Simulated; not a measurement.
# Ba6Ti5SiO18: geometry relaxation (part 2 of 3)

Continued. System: Ba6Ti5SiO18 (defect cell, 30 atoms in the cell). Method: DFT PBE, scalar-relativistic, plane waves, PAW, no spin polarisation; cutoff 420 eV, 2×2×2 k-mesh, Gaussian smearing of 0.02 eV. The structure derives from a Materials Project entry. It belongs to a series of runs on one base structure; here: Si_Ti, charge +0, atoms relaxed at the host's cell.

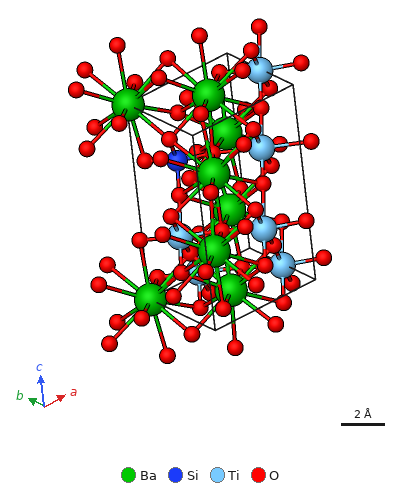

*The geometry at step 7 of the log (ball-and-stick view of the cell of the calculation, seen at an oblique angle; bonded neighbours outside the cell are drawn too).*

Output, continued
```
SCF iter   1: F=—  HF=-59091.121816 eV  |F-HF|=—  |Δ(HF+E_count)|=         —  Δρ=5.61e-3  dr2=1.47e-1  ethr=9.91e-4  ⟨swp⟩=4.0  Hψ=911  notcnv=0  defer=74
preconditioner: auto → Resta (q_TF=auto, 2.490 Å⁻¹)  ε∞=5.4  [insulator: Δε(μ)=2.488 eV  Ē_g=12.249 eV  σ=0.020 eV  W_gap=1.00  n_scr=98 (ndim 8)  ℏωp=25.7 eV  f_vac=0.000  D(μ)=0.00/eV (n_scr^D=0)  ε∞_Penn≈5.4]
SCF iter   2: F=—  HF=-59091.101933 eV  |F-HF|=—  |Δ(HF+E_count)|=   1.99e-2  Δρ=3.01e-3  dr2=5.08e-2  ethr=6.33e-5  ⟨swp⟩=2.0  Hψ=520  notcnv=0  defer=74
SCF iter   3: F=—  HF=-59091.092171 eV  |F-HF|=—  |Δ(HF+E_count)|=   9.76e-3  Δρ=4.57e-4  dr2=1.24e-3  ethr=2.19e-5  ⟨swp⟩=4.0  Hψ=612  notcnv=0  defer=74
SCF iter   4: F=—  HF=-59091.092699 eV  |F-HF|=—  |Δ(HF+E_count)|=   5.27e-4  Δρ=1.66e-4  dr2=1.34e-4  ethr=5.34e-7  ⟨swp⟩=2.0  Hψ=658  notcnv=0  defer=74
iter 5 did not close the SCF: its close was put off for the readings that it lacked (scf_convergence_deferred on its scf_iter line)
SCF iter   5: F=-59091.092702 eV  HF=-59091.092704 eV  |F-HF|=2.09e-6  |Δ(HF+E_count)|=   5.52e-6  Δρ=5.34e-5  dr2=8.82e-6  ethr=5.76e-8  ⟨swp⟩=2.0  Hψ=712  notcnv=0  defer=74
SCF iter   6: F=-59091.092705 eV  HF=-59091.092705 eV  |F-HF|=3.73e-7  |Δ(HF+E_count)|=   1.35e-6  Δρ=1.87e-5  dr2=1.10e-6  ethr=3.80e-9  ⟨swp⟩=17.0  Hψ=3910  notcnv=0
SCF 4 converged in 6 iterations: F = -59091.092705 eV  dr2 = 1.10e-6
relax step   4: F+E_penalty+E_count = -59091.09270500 eV  Δ(F+E_penalty+E_count) = -6.182e-2 eV  max|allowed force component| = 4.665e-1 eV/Å  Δτ_max = 0.0677 Å  (6 SCF iters, dr2 threshold 5.06e-5 eV, accepted)
SCF iter   1: F=—  HF=-59091.183201 eV  |F-HF|=—  |Δ(HF+E_count)|=         —  Δρ=5.01e-3  dr2=1.06e-1  ethr=4.38e-4  ⟨swp⟩=4.0  Hψ=927  notcnv=0  defer=70
preconditioner: auto → Resta (q_TF=auto, 2.490 Å⁻¹)  ε∞=5.4  [insulator: Δε(μ)=2.457 eV  Ē_g=12.266 eV  σ=0.020 eV  W_gap=1.00  n_scr=98 (ndim 8)  ℏωp=25.7 eV  f_vac=0.000  D(μ)=0.00/eV (n_scr^D=0)  ε∞_Penn≈5.4]
SCF iter   2: F=—  HF=-59091.167510 eV  |F-HF|=—  |Δ(HF+E_count)|=   1.57e-2  Δρ=2.63e-3  dr2=3.38e-2  ethr=4.57e-5  ⟨swp⟩=2.0  Hψ=520  notcnv=0  defer=74
SCF iter   3: F=—  HF=-59091.161347 eV  |F-HF|=—  |Δ(HF+E_count)|=   6.16e-3  Δρ=4.29e-4  dr2=1.04e-3  ethr=1.46e-5  ⟨swp⟩=2.7  Hψ=600  notcnv=0  defer=74
SCF iter   4: F=—  HF=-59091.161194 eV  |F-HF|=—  |Δ(HF+E_count)|=   1.53e-4  Δρ=1.53e-4  dr2=1.10e-4  ethr=4.49e-7  ⟨swp⟩=2.0  Hψ=708  notcnv=0  defer=74
iter 5 did not close the SCF: its close was put off for the readings that it lacked (scf_convergence_deferred on its scf_iter line)
SCF iter   5: F=-59091.161196 eV  HF=-59091.161199 eV  |F-HF|=2.18e-6  |Δ(HF+E_count)|=   4.93e-6  Δρ=5.15e-5  dr2=8.64e-6  ethr=4.75e-8  ⟨swp⟩=2.0  Hψ=710  notcnv=0  defer=74
SCF iter   6: F=-59091.161199 eV  HF=-59091.161199 eV  |F-HF|=9.76e-8  |Δ(HF+E_count)|=   8.70e-7  Δρ=1.57e-5  dr2=8.22e-7  ethr=3.73e-9  ⟨swp⟩=15.7  Hψ=3906  notcnv=0
SCF 5 converged in 6 iterations: F = -59091.161199 eV  dr2 = 8.22e-7
relax step   5: F+E_penalty+E_count = -59091.16119938 eV  Δ(F+E_penalty+E_count) = -6.849e-2 eV  max|allowed force component| = 6.148e-1 eV/Å  Δτ_max = 0.0581 Å  (6 SCF iters, dr2 threshold 3.98e-5 eV, accepted)
iter 1 solved again at ethr=3.05e-4 eV; its pass at ethr=3.10e-3 eV (dr2=7.06e-1 eV) is discarded
SCF iter   1: F=—  HF=-59091.462343 eV  |F-HF|=—  |Δ(HF+E_count)|=         —  Δρ=1.47e-2  dr2=7.08e-1  ethr=3.05e-4  ⟨swp⟩=1.0  Hψ=1550  notcnv=0  defer=52
preconditioner: auto → Resta (q_TF=auto, 2.490 Å⁻¹)  ε∞=5.3  [insulator: Δε(μ)=2.487 eV  Ē_g=12.373 eV  σ=0.020 eV  W_gap=1.00  n_scr=98 (ndim 8)  ℏωp=25.7 eV  f_vac=0.000  D(μ)=0.00/eV (n_scr^D=0)  ε∞_Penn≈5.3]
SCF iter   2: F=—  HF=-59091.376402 eV  |F-HF|=—  |Δ(HF+E_count)|=   8.59e-2  Δρ=7.88e-3  dr2=2.22e-1  ethr=3.05e-4  ⟨swp⟩=2.0  Hψ=433  notcnv=0  defer=52
SCF iter   3: F=—  HF=-59091.342949 eV  |F-HF|=—  |Δ(HF+E_count)|=   3.35e-2  Δρ=1.25e-3  dr2=7.90e-3  ethr=9.57e-5  ⟨swp⟩=2.7  Hψ=599  notcnv=0  defer=68
SCF iter   4: F=—  HF=-59091.342573 eV  |F-HF|=—  |Δ(HF+E_count)|=   3.76e-4  Δρ=4.53e-4  dr2=8.85e-4  ethr=3.41e-6  ⟨swp⟩=2.0  Hψ=716  notcnv=0  defer=74
SCF iter   5: F=—  HF=-59091.342612 eV  |F-HF|=—  |Δ(HF+E_count)|=   3.90e-5  Δρ=1.38e-4  dr2=7.33e-5  ethr=3.81e-7  ⟨swp⟩=2.0  Hψ=660  notcnv=0  defer=74
SCF iter   6: F=-59091.342614 eV  HF=-59091.342616 eV  |F-HF|=1.73e-6  |Δ(HF+E_count)|=   4.20e-6  Δρ=4.53e-5  dr2=7.48e-6  ethr=3.16e-8  ⟨swp⟩=19.3  Hψ=4689  notcnv=0
SCF 6 converged in 6 iterations: F = -59091.342614 eV  dr2 = 7.48e-6
relax step   6: F+E_penalty+E_count = -59091.34261413 eV  Δ(F+E_penalty+E_count) = -1.814e-1 eV  max|allowed force component| = 5.309e-1 eV/Å  Δτ_max = 0.2000 Å  (6 SCF iters, dr2 threshold 1.00e-4 eV, accepted)
SCF iter   1: F=—  HF=-59091.404056 eV  |F-HF|=—  |Δ(HF+E_count)|=         —  Δρ=5.62e-3  dr2=1.04e-1  ethr=5.16e-4  ⟨swp⟩=4.0  Hψ=923  notcnv=0  defer=72
preconditioner: auto → Resta (q_TF=auto, 2.490 Å⁻¹)  ε∞=5.3  [insulator: Δε(μ)=2.502 eV  Ē_g=12.429 eV  σ=0.020 eV  W_gap=1.00  n_scr=98 (ndim 8)  ℏωp=25.7 eV  f_vac=0.000  D(μ)=0.00/eV (n_scr^D=0)  ε∞_Penn≈5.3]
SCF iter   2: F=—  HF=-59091.391082 eV  |F-HF|=—  |Δ(HF+E_count)|=   1.30e-2  Δρ=3.04e-3  dr2=3.42e-2  ethr=4.49e-5  ⟨swp⟩=2.0  Hψ=522  notcnv=0  defer=72
SCF iter   3: F=—  HF=-59091.386269 eV  |F-HF|=—  |Δ(HF+E_count)|=   4.81e-3  Δρ=4.87e-4  dr2=1.26e-3  ethr=1.47e-5  ⟨swp⟩=2.3  Hψ=601  notcnv=0  defer=72
SCF iter   4: F=—  HF=-59091.386137 eV  |F-HF|=—  |Δ(HF+E_count)|=   1.33e-4  Δρ=2.14e-4  dr2=1.82e-4  ethr=5.43e-7  ⟨swp⟩=2.0  Hψ=658  notcnv=0  defer=72
iter 5 did not close the SCF: its close was put off for the readings that it lacked (scf_convergence_deferred on its scf_iter line)
SCF iter   5: F=-59091.386129 eV  HF=-59091.386132 eV  |F-HF|=3.42e-6  |Δ(HF+E_count)|=   4.08e-6  Δρ=6.42e-5  dr2=1.55e-5  ethr=7.87e-8  ⟨swp⟩=2.0  Hψ=662  notcnv=0  defer=72
SCF iter   6: F=-59091.386135 eV  HF=-59091.386135 eV  |F-HF|=1.80e-7  |Δ(HF+E_count)|=   2.19e-6  Δρ=1.67e-5  dr2=1.00e-6  ethr=6.66e-9  ⟨swp⟩=17.3  Hψ=3965  notcnv=0
SCF 7 converged in 6 iterations: F = -59091.386135 eV  dr2 = 1.00e-6
relax step   7: F+E_penalty+E_count = -59091.38613481 eV  Δ(F+E_penalty+E_count) = -4.352e-2 eV  max|allowed force component| = 2.748e-1 eV/Å  Δτ_max = 0.0888 Å  (6 SCF iters, dr2 threshold 1.00e-4 eV, accepted)
SCF iter   1: F=—  HF=-59091.430125 eV  |F-HF|=—  |Δ(HF+E_count)|=         —  Δρ=2.96e-3  dr2=6.66e-2  ethr=1.31e-4  ⟨swp⟩=4.0  Hψ=971  notcnv=0  defer=74
preconditioner: auto → Resta (q_TF=auto, 2.490 Å⁻¹)  ε∞=5.3  [insulator: Δε(μ)=2.500 eV  Ē_g=12.414 eV  σ=0.020 eV  W_gap=1.00  n_scr=98 (ndim 8)  ℏωp=25.7 eV  f_vac=0.000  D(μ)=0.00/eV (n_scr^D=0)  ε∞_Penn≈5.3]
SCF iter   2: F=—  HF=-59091.419417 eV  |F-HF|=—  |Δ(HF+E_count)|=   1.07e-2  Δρ=1.48e-3  dr2=1.97e-2  ethr=2.87e-5  ⟨swp⟩=2.0  Hψ=520  notcnv=0  defer=74
SCF iter   3: F=—  HF=-59091.415370 eV  |F-HF|=—  |Δ(HF+E_count)|=   4.05e-3  Δρ=2.95e-4  dr2=5.87e-4  ethr=8.51e-6  ⟨swp⟩=2.7  Hψ=599  notcnv=0  defer=74
SCF iter   4: F=—  HF=-59091.415290 eV  |F-HF|=—  |Δ(HF+E_count)|=   8.02e-5  Δρ=1.17e-4  dr2=5.72e-5  ethr=2.53e-7  ⟨swp⟩=2.0  Hψ=665  notcnv=0  defer=74
iter 5 did not close the SCF: its close was put off for the readings that it lacked (scf_convergence_deferred on its scf_iter line)
SCF iter   5: F=-59091.415293 eV  HF=-59091.415294 eV  |F-HF|=1.39e-6  |Δ(HF+E_count)|=   4.10e-6  Δρ=3.81e-5  dr2=4.80e-6  ethr=2.47e-8  ⟨swp⟩=2.0  Hψ=712  notcnv=0  defer=74
SCF iter   6: F=-59091.415295 eV  HF=-59091.415295 eV  |F-HF|=5.51e-8  |Δ(HF+E_count)|=   7.90e-7  Δρ=1.23e-5  dr2=4.76e-7  ethr=2.07e-9  ⟨swp⟩=16.7  Hψ=3836  notcnv=0
SCF 8 converged in 6 iterations: F = -59091.415295 eV  dr2 = 4.76e-7
relax step   8: F+E_penalty+E_count = -59091.41529492 eV  Δ(F+E_penalty+E_count) = -2.916e-2 eV  max|allowed force component| = 1.130e-1 eV/Å  Δτ_max = 0.0304 Å  (6 SCF iters, dr2 threshold 2.02e-5 eV, accepted)
SCF iter   1: F=—  HF=-59091.417258 eV  |F-HF|=—  |Δ(HF+E_count)|=         —  Δρ=8.13e-4  dr2=2.14e-3  ethr=2.77e-5  ⟨swp⟩=2.3  Hψ=775  notcnv=0  defer=72
preconditioner: auto → Resta (q_TF=auto, 2.490 Å⁻¹)  ε∞=5.3  [insulator: Δε(μ)=2.495 eV  Ē_g=12.409 eV  σ=0.020 eV  W_gap=1.00  n_scr=98 (ndim 8)  ℏωp=25.7 eV  f_vac=0.000  D(μ)=0.00/eV (n_scr^D=0)  ε∞_Penn≈5.3]
SCF iter   2: F=—  HF=-59091.417628 eV  |F-HF|=—  |Δ(HF+E_count)|=   3.69e-4  Δρ=4.13e-4  dr2=6.13e-4  ethr=9.22e-7  ⟨swp⟩=1.0  Hψ=504  notcnv=0  defer=72
SCF iter   3: F=—  HF=-59091.417551 eV  |F-HF|=—  |Δ(HF+E_count)|=   7.71e-5  Δρ=5.72e-5  dr2=1.58e-5  ethr=2.64e-7  ⟨swp⟩=2.0  Hψ=580  notcnv=0  defer=72
iter 4 did not close the SCF: its close was put off for the readings that it lacked (scf_convergence_deferred on its scf_iter line)
SCF iter   4: F=-59091.417551 eV  HF=-59091.417551 eV  |F-HF|=1.72e-7  |Δ(HF+E_count)|=   8.87e-8  Δρ=1.96e-5  dr2=1.51e-6  ethr=6.81e-9  ⟨swp⟩=2.0  Hψ=633  notcnv=0  defer=72
iter 5 did not close the SCF: its close was put off for the readings that it lacked (scf_convergence_deferred on its scf_iter line)
SCF iter   5: F=-59091.417551 eV  HF=-59091.417551 eV  |F-HF|=9.20e-8  |Δ(HF+E_count)|=   2.54e-7  Δρ=7.91e-6  dr2=2.06e-7  ethr=6.49e-10  ⟨swp⟩=2.0  Hψ=714  notcnv=0  defer=72
SCF iter   6: F=-59091.417551 eV  HF=-59091.417551 eV  |F-HF|=5.89e-10  |Δ(HF+E_count)|=   7.06e-9  Δρ=2.25e-6  dr2=1.82e-8  ethr=8.90e-11  ⟨swp⟩=14.3  Hψ=3514  notcnv=0
SCF 9 converged in 6 iterations: F = -59091.417551 eV  dr2 = 1.82e-8
relax step   9: F+E_penalty+E_count = -59091.41755101 eV  Δ(F+E_penalty+E_count) = -2.256e-3 eV  max|allowed force component| = 2.130e-2 eV/Å  Δτ_max = 0.0127 Å  (6 SCF iters, dr2 threshold 2.16e-6 eV, accepted)
iter 1 solved again at ethr=1.14e-11 eV; its pass at ethr=3.10e-3 eV (dr2=2.65e-8 eV) is discarded
SCF iter   1: F=—  HF=-59091.417486 eV  |F-HF|=—  |Δ(HF+E_count)|=         —  Δρ=3.11e-6  dr2=2.63e-8  ethr=1.14e-11  ⟨swp⟩=2.7  Hψ=1270  notcnv=0
preconditioner: auto → Resta (q_TF=auto, 2.490 Å⁻¹)  ε∞=5.3  [insulator: Δε(μ)=2.495 eV  Ē_g=12.407 eV  σ=0.020 eV  W_gap=1.00  n_scr=98 (ndim 8)  ℏωp=25.7 eV  f_vac=0.000  D(μ)=0.00/eV (n_scr^D=0)  ε∞_Penn≈5.3]
iter 2 did not close the SCF: its close was put off for the readings that it lacked (scf_convergence_deferred on its scf_iter line)
SCF iter   2: F=-59091.417551 eV  HF=-59091.417551 eV  |F-HF|=6.05e-9  |Δ(HF+E_count)|=   6.47e-5  Δρ=1.48e-6  dr2=6.98e-9  ethr=1.13e-11  ⟨swp⟩=3.0  Hψ=869  notcnv=0
iter 3 did not close the SCF: its close was put off for the readings that it lacked (scf_convergence_deferred on its scf_iter line)
SCF iter   3: F=-59091.417551 eV  HF=-59091.417551 eV  |F-HF|=2.36e-9  |Δ(HF+E_count)|=   5.14e-9  Δρ=8.39e-7  dr2=2.73e-9  ethr=3.01e-12  ⟨swp⟩=3.0  Hψ=648  notcnv=0
iter 4 did not close the SCF: its close was put off for the readings that it lacked (scf_convergence_deferred on its scf_iter line)
SCF iter   4: F=-59091.417551 eV  HF=-59091.417551 eV  |F-HF|=0.00e0  |Δ(HF+E_count)|=   3.09e-9  Δρ=2.31e-7  dr2=1.76e-10  ethr=1.18e-12  ⟨swp⟩=2.0  Hψ=654  notcnv=0
iter 5 did not close the SCF: its close was put off for the readings that it lacked (scf_convergence_deferred on its scf_iter line)
SCF iter   5: F=-59091.417551 eV  HF=-59091.417551 eV  |F-HF|=8.73e-11  |Δ(HF+E_count)|=  1.46e-11  Δρ=1.42e-7  dr2=3.22e-11  ethr=1.00e-12  ⟨swp⟩=1.0  Hψ=366  notcnv=0
SCF iter   6: F=-59091.417551 eV  HF=-59091.417551 eV  |F-HF|=1.46e-11  |Δ(HF+E_count)|=  8.73e-11  Δρ=3.95e-8  dr2=3.53e-12  ethr=1.00e-12  ⟨swp⟩=6.0  Hψ=1879  notcnv=0
SCF 10 converged in 6 iterations: F = -59091.417551 eV  dr2 = 3.53e-12
relax step  10: F+E_penalty+E_count = -59091.41755102 eV  Δ(F+E_penalty+E_count) = -8.084e-9 eV  max|allowed force component| = 2.130e-2 eV/Å  Δτ_max = 0.0000 Å  (6 SCF iters, accepted)
SCF converged after 6 iterations
Free energy (F): -59091.417551 eV
Harris-Foulkes:  -59091.417551 eV  (|F-HF|=1.46e-11)
Internal energy: -59091.417551 eV  (E = F + TS)
E sigma→0 (E₀):  -59091.417551 eV
Fermi energy:    10.688528 eV
--- Per-component energies (eV) ---
  E_band       = -821.714234
  E_kinetic    = 5589.894859
  E_local      = -12411.803396  (includes V_loc(G=0)·N_el)
  E_nonlocal   = 1243.996336
  E_hartree    = 4823.280793
  E_xc         = -2902.989519
  E_vxc        = -3196.732925  (∫ρ·V_xc dr)
  E_paw        = -39937.572978  (= ΣΔE_a)
  E_vpaw       = -1693.675103  (= ΣTr[D̂ρ^β])
  E_aug_tail   = 0.044409  (compensation charges beyond the density's cutoff)
  E_ewald      = -15496.268054
  E_smearing   = -0.000000  (= −TS)
  E_closure    = 0.000000  (closes the sum)
  Σ components = -59091.417551   (vs F -59091.417551, Δ=0.00e0)
--- Forces (eV/Å), atoms counted from 1 ---
  atom   1  Ba    -0.00210740    -0.00176322     0.00103912
  atom   2  Ba     0.00520057     0.00637854     0.00647909
  atom   3  Ba     0.00210740    -0.00176322     0.00103912
  atom   4  Ba     0.00034578    -0.00215681     0.00699321
  atom   5  Ba    -0.00520057     0.00637854     0.00647909
  atom   6  Ba    -0.00034578    -0.00215681     0.00699321
  atom   7  Si     0.00000000    -0.00277019     0.00143375
  atom   8  Ti     0.00000000     0.01253025    -0.00017078
  atom   9  Ti     0.00000000    -0.00305020    -0.00758831
  atom  10  Ti     0.00000000    -0.00447699    -0.00419564
  atom  11  Ti     0.00000000     0.00854794    -0.00224311
  atom  12  Ti     0.00000000    -0.00790000     0.00180539
  atom  13  O      0.00000000    -0.00160844     0.01407190
  atom  14  O      0.00000000    -0.00899999    -0.00101979
  atom  15  O      0.00000000     0.01120429     0.00913133
  atom  16  O      0.00000000    -0.00318180    -0.00825562
  atom  17  O      0.00000000    -0.00043906     0.00066228
  atom  18  O      0.00000000     0.00542201     0.00214239
  atom  19  O      0.00000000     0.00196723     0.01482109
  atom  20  O      0.00000000     0.00234400    -0.00701866
  atom  21  O      0.00000000    -0.01098683     0.00581021
  atom  22  O      0.00000000    -0.00419320     0.00447440
  atom  23  O      0.00000000    -0.00519243     0.00338530
  atom  24  O      0.00000000     0.01039826    -0.00488754
  atom  25  O      0.00360365    -0.00168214    -0.02130243
  atom  26  O     -0.00108227    -0.00644518    -0.00150584
  atom  27  O     -0.00360365    -0.00168214    -0.02130243
  atom  28  O     -0.00173398     0.00586101    -0.00288294
  atom  29  O      0.00108227    -0.00644518    -0.00150584
  atom  30  O      0.00173398     0.00586101    -0.00288294
  max |Σ_I F_I| component: 9.86e-7 eV/Å
--- Band table (eV) ---
```

Cost: the PBE relaxation behind this (30 atoms in its input) took 40 s on 8 threads of Intel Xeon Platinum 8259CL (Skylake/Cascade Lake), with a peak memory of 1.3 GiB. The command was `dft run input.yaml --threads 8 --pin off --max-ram 16384MiB --backend cpu --events-out ev --progress --plain --runs-dir out`. The machine was shared, so the time is rough. The program was a development build.
